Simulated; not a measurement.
## Electronic structure of SiC in real space

```xyz
4
Lattice="1.4851 -2.6330 0.0000 0.0000 0.0000 5.0481 -3.0754 -0.0607 0.0000" Properties=species:S:1:pos:R:3 pbc="T T T"
Si   -1.5570   -0.9184    2.5220
Si   -0.0333   -1.7753    5.0461
C    -1.5721   -0.9172    4.4191
C    -0.0182   -1.7765    1.8951
```

Space group P2₁; a cell that goes back to a database of computed crystals (as listed there, or changed since), not necessarily the ambient phase; started from the database structure prototype, which need not be the ambient phase; changed on purpose from its base cell (shear xy strain +4.0%).

These are results of an electronic-structure code, DFT, HSE06, plane waves, PAW, not measurements.

The density is the valence pseudo-density of a PAW calculation; it isn't the true density close to the nuclei.

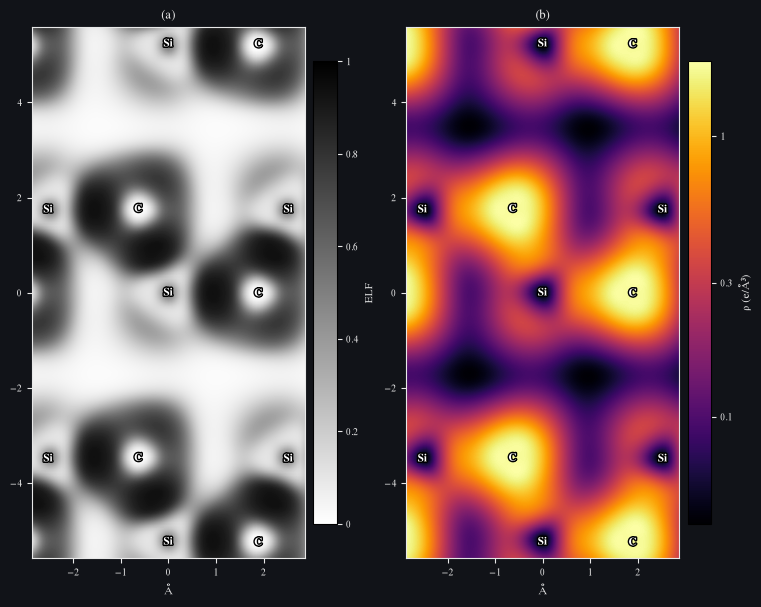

Figure 1. (a) electron localisation function; (b) valence electron density on the (101) plane of the conventional cell.

Read the bonding off the picture.

Answer.
- The section cuts through Si and C sites.
- Si–C (1.87 Å): ρ at the midpoint is about 0.92 e/Å³; the ELF peaks at about 0.95 between the atoms, as expected for a shared electron pair.
- Between the atoms the lowest density in this plane is 0.04 e/Å³.

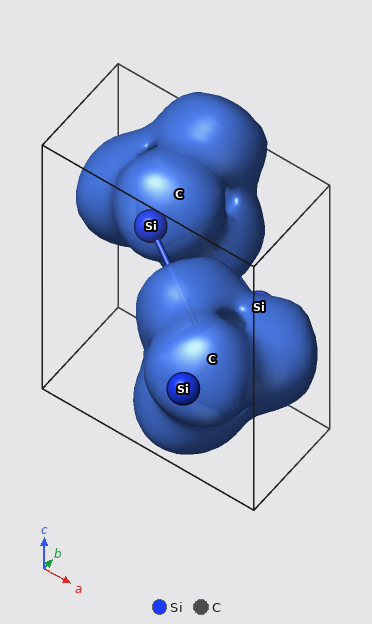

Figure 2. Isosurface of the ELF at 0.7 (blue), seen slightly off an axis. Only the valence region is drawn (cores and ρ < 0.01 e/Å³ removed). Sticks mark near contacts.

Identify the bonds, lone pairs and shells in this picture.

Answer. The ELF exceeds this value in two regions on C in which the atom's valence shell and bonds are merged, counted in one cell of 4 atoms. Regions shared between cells count once.

Does the calculation give a band gap?

Answer. It is gapped, with a Kohn–Sham gap of 3.0 eV on the k-point mesh (the band edges may lie off the mesh, which would make the gap smaller).

The HSE06 single point behind this (4 atoms in its input) needed 34 s (wall time) on 4 threads of Arm Neoverse V1, with a peak memory of 1.2 GiB. Command: `dft run input.yaml --threads 4 --pin off --max-ram 5529MiB --backend cpu --events-out ev --progress --plain --runs-dir out`. The host was shared, so the time is rough. The program was a development build.
